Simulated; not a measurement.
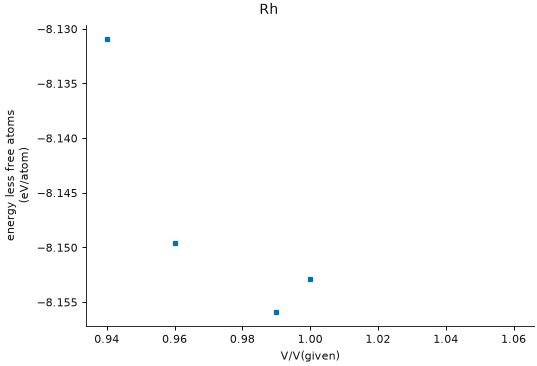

The figure shows the energy less free atoms against V/V(given) for Rh, space group Fm-3m (No. 225).

The given structure:
```xyz
1
Lattice="0.0000 1.9016 1.9016 1.9016 0.0000 1.9016 1.9016 1.9016 0.0000" Properties=species:S:1:pos:R:3 pbc="T T T"
Rh    0.0000    0.0000    0.0000
```

Method: periodic Kohn-Sham DFT of a crystal at fixed atoms, scaled to the stated factor times the given cell, energy less spherical unpolarised free atoms. Level: PBEsol.

```tsv
setting	value
method	all-electron LAPW
relativity	scalar
k mesh	16×16×16
occupations	Fermi–Dirac
smearing width	0.08 eV
basis error target	1 (meV/atom)
nucleus	Gaussian
```

V(given) is 13.75 Å³/atom.

The points at V/V(given) 1.01 and 1.06 are left out of the plot. What values does the calculation give there?

| V/V(given) | energy less free atoms (eV/atom) |
| --- | --- |
| 1.01 | −8.1476 |
| 1.06 | −8.0910 |

Cost: 6 timed runs behind this needed 13 to 19 s of wall time each (median 14 s), on one thread of Arm Neoverse V1. The hosts were shared, so the times are rough. The program was a development build.
